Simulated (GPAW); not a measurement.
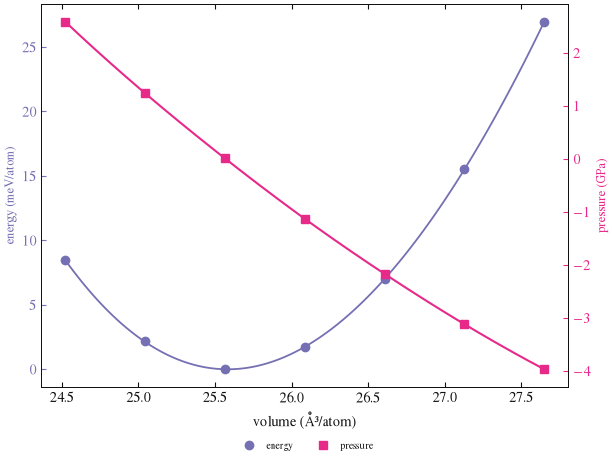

The picture above shows the energy and pressure against volume for PbS, space group Fm-3m (No. 225).

Cell as given: a = 4.194 Å, b = 4.194 Å, c = 4.194 Å, α = 60.00°, β = 60.00°, γ = 60.00°; 2 atoms.

Calculation (GPAW 26.7.0): PAW DFT in plane waves, on a grid or in atomic orbitals, no spin polarisation; energies at scaled volumes of the given cell, shape and fractions fixed, counted from the fit's minimum, third-order Birch-Murnaghan fit. Level: WC.

k mesh 6×6×6; occupations Fermi–Dirac; smearing width 0.05 eV; potentials PAW data sets made by gpaw setup for the functional; wave cutoff 600 eV; program settings basis pw.

Tabulate the plotted points.

| volume (Å³/atom) | energy (meV/atom) | pressure (GPa) |
| --- | --- | --- |
| 24.52 | 8.49 | 2.59 |
| 25.04 | 2.15 | 1.24 |
| 25.56 | 0.00 | 0.01 |
| 26.09 | 1.72 | −1.13 |
| 26.61 | 7.00 | −2.17 |
| 27.13 | 15.52 | −3.12 |
| 27.65 | 26.95 | −3.97 |

Note: spin-orbit coupling left out, heavy elements.

Timing: the WC equation of state behind this (2 atoms in its input) took 65 s on one thread of Arm Neoverse V2. The host was shared with other jobs, which can slow a run.
